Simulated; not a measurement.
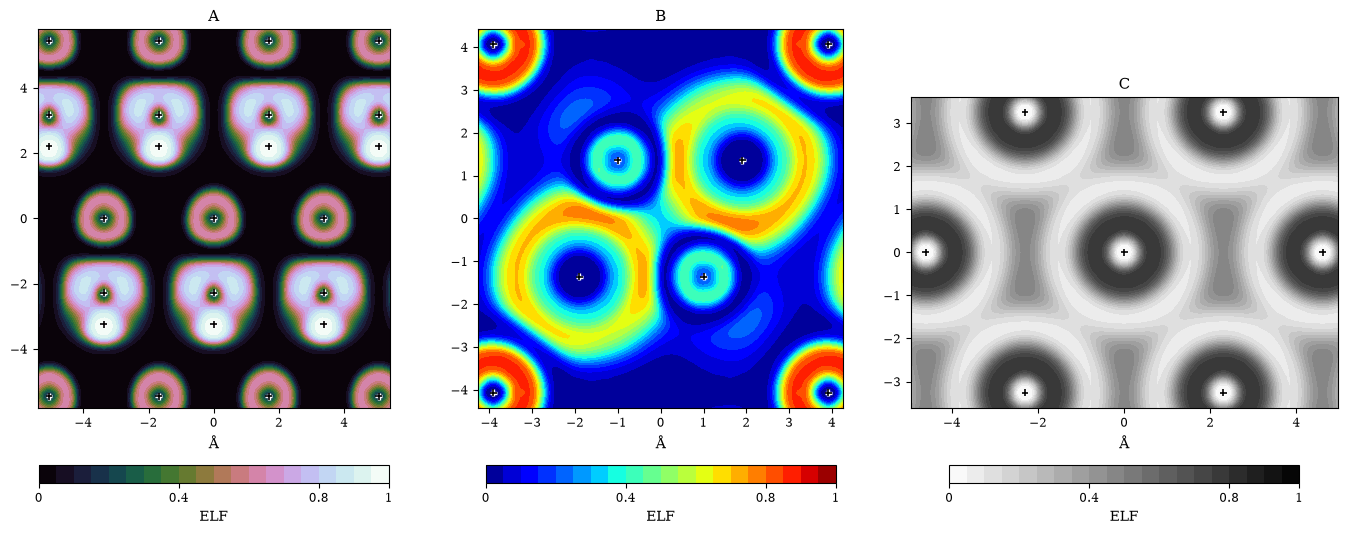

The ELF of 3 systems, each on a plane through atoms (crosses mark nuclei in the plane).

All numbers below come from DFT PBE, plane waves, PAW.

System 1: Eu, the (101) plane of the conventional cell. Space group Im-3m; no Hubbard U on the f states and no spin–orbit coupling; spin-polarised.

```
CELL_PARAMETERS angstrom
4.60600 0.00000 0.00000
0.00000 4.60600 0.00000
0.00000 0.00000 4.60600
ATOMIC_POSITIONS crystal
Eu 0.00000 0.00000 0.00000
Eu 0.50000 0.50000 0.50000
```

System 2: SrMg$_{2}$Sb$_{2}$, the (110) plane of the conventional cell. Space group P-3m1.

System 3: NaHO, the (001) plane of the conventional cell. Space group Cmcm; a structure from a database of computed crystals, not necessarily the ambient phase; computed pressure about 3 GPa in this cell.

```
Na H O
1.0
    -0.99442   -3.21846    0.00000
   -10.41664    3.21846    0.00000
     0.00000    0.00000   -3.35315
Na H O
4 4 4
Direct
  0.50000 0.16069 0.75000
  0.00000 0.66069 0.75000
  0.50000 0.83931 0.25000
  0.00000 0.33931 0.25000
  0.50000 0.45804 0.75000
  0.00000 0.95804 0.75000
  0.50000 0.54196 0.25000
  0.00000 0.04196 0.25000
  0.50000 0.63047 0.25000
  0.00000 0.13047 0.25000
  0.50000 0.36953 0.75000
  0.00000 0.86953 0.75000
```

Q: Match each panel to its system.

A: Panel A is system 3, NaHO: the plane holds Na, H and O. O–H (0.96 Å): the ELF climbs to about 0.95 towards the hydrogen, as it does in any bond to H (an ordinary covalent bond to hydrogen). Panel B is system 2, SrMg$_{2}$Sb$_{2}$: the plane holds Sr, Mg and Sb. Mg–Sb (2.86 Å): the ELF peaks at about 0.75 in the valence shell of Sb, 1.5 Å from its nucleus, and is about 0.75 at the midpoint. Panel C is system 1, Eu: the plane holds Eu. Eu–Eu (3.99 Å): the ELF is about 0.15 at the midpoint (no localised pair shows between them).

Timing: 3 timed runs behind this needed 6.8 to 49 s of wall time each, on one thread (processor not recorded). The program was a development build.
